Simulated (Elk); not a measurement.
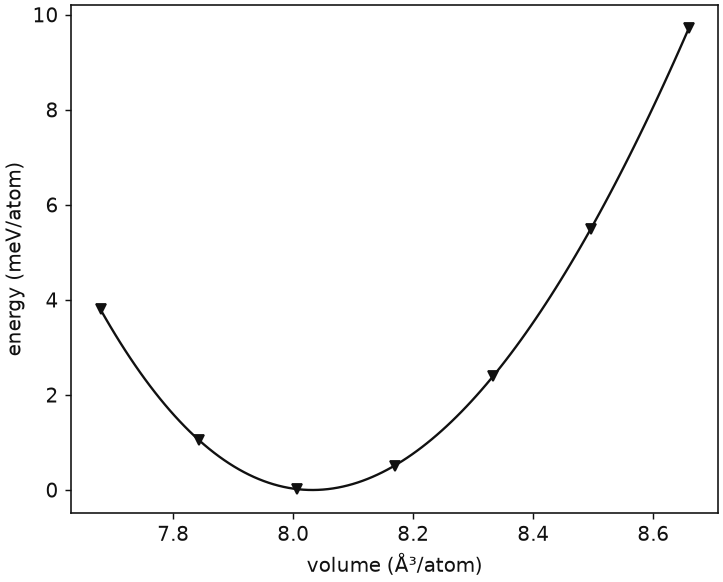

The figure shows the energy against volume for LiF, space group Fm-3m (No. 225).

Starting cell:
```
CELL_PARAMETERS angstrom
0.00000 2.01400 2.01400
2.01400 0.00000 2.01400
2.01400 2.01400 0.00000
ATOMIC_POSITIONS crystal
F 0.50000 0.50000 0.50000
Li 0.00000 0.00000 0.00000
```

Computed with Elk 11.2.3 (patched build): all-electron LAPW DFT, no spin polarisation; energies at scaled volumes of the given cell, shape and fractions fixed, counted from the fit's minimum, third-order Birch-Murnaghan fit. Level: PBEsol.

k mesh 11×11×11; occupations Fermi–Dirac; smearing width 0.05 eV; potentials APW+lo converged; program settings rgkmax 10.

This calculation gives: equilibrium volume 8.03 Å³/atom and bulk modulus 72.5 GPa.

Now F is replaced by Br on all its sites, which gives LiBr in the same structure. Predict the effect.

The equilibrium volume rises from 8.03 to 19.80 Å³/atom (+147 %) and the bulk modulus falls from 72.5 to 28.8 GPa (−60 %).

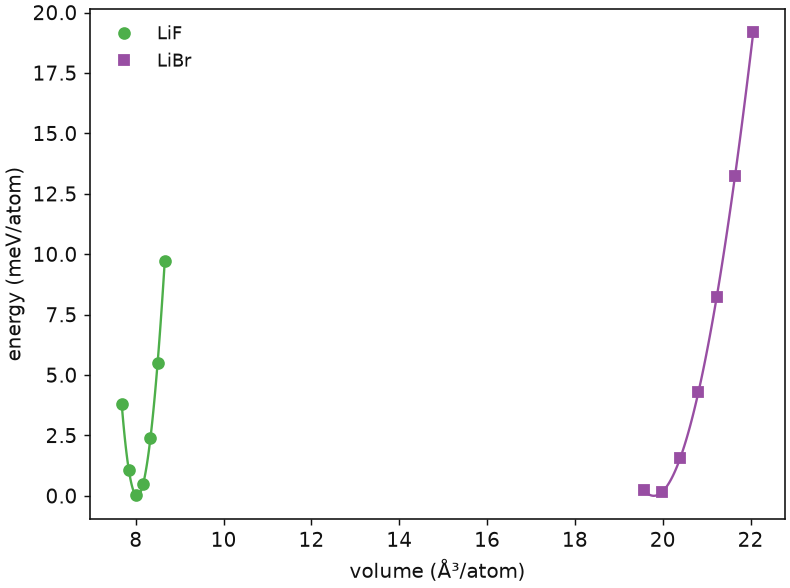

The two results together.

V0 and the bulk modulus come from third-order Birch–Murnaghan fits.

Timing: of two timed runs behind this (PBEsol single point; inputs of 2 atoms), the shorter took 99 s of wall time and the longer 2.7 min, on 4 threads of AMD EPYC 7R13 (Zen 3) or Intel Xeon 6975P-C (Granite Rapids). Launch command: `OMP_NUM_THREADS=4 elk`. The hosts were shared, so the times are rough.
